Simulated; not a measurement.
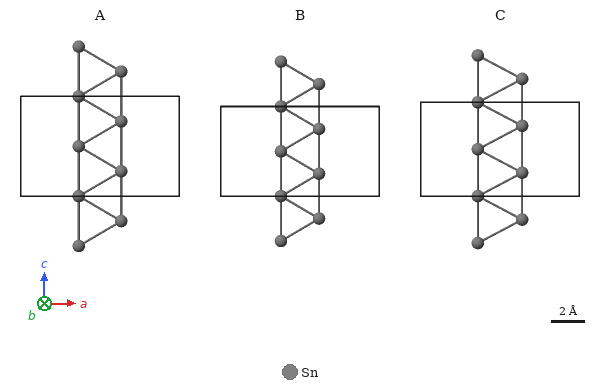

3 geometries from one relaxation of a wire of composition Sn, in shuffled order. A ball-and-stick model of the 2 repeat of the cell, with the vacuum cut short, seen along the b axis.

Case: strip chain of atoms.

Theory: DFT PBE, scalar-relativistic, plane waves, PAW. Set-up: plane-wave cutoff 420 eV; k-point mesh 1 × 1 × 23; occupations gaussian; smearing width 0.05 eV; collinear spin; cell relaxed at fixed a, b, alpha, beta, gamma; force threshold 0.01 eV/Å; at most 45 steps.

Put them in the order of the run, from the start to the converged end.

Answer. B, C, A. They are steps 0, 2, 7, at +0.808 eV per cell of the calculation, +0.141 eV per cell of the calculation relative to the last. After 5 accepted moves (7 points after the start) the energy has fallen by 0.808 eV per cell of the calculation. Largest force component: 2.5 eV/Å at the start, 0.005 eV/Å at the end. The line search rejected the trial step at point 4 of the run, counted from 0. At 1 point the geometry stayed and the basis and grid were re-selected for the new cell (energy shift of 1.2 meV per cell of the calculation at most each time). The largest moves relative to the layer's centre, 0.13 Å, are those of Sn atoms. Along the periodic axis the drawn cell goes c 5.498 → 6.113 Å (+11.2 %). Near-neighbour distances that change, for instance: Sn–Sn 2.709 → 3.019 Å, Sn–Sn 2.749 → 3.056 Å. The program noted that the starting moments weren't kept. The run may lie on a higher electronic state than the lowest, so the end point isn't shown to be the ground-state structure. The run took 25 s on 2 threads of AMD EPYC 9R45 96-Core Processor (Zen 5), with other jobs on the host, peak memory 0.66 GiB.

Limits of the set-up: the k-point mesh is coarse for a cell with partly filled bands.
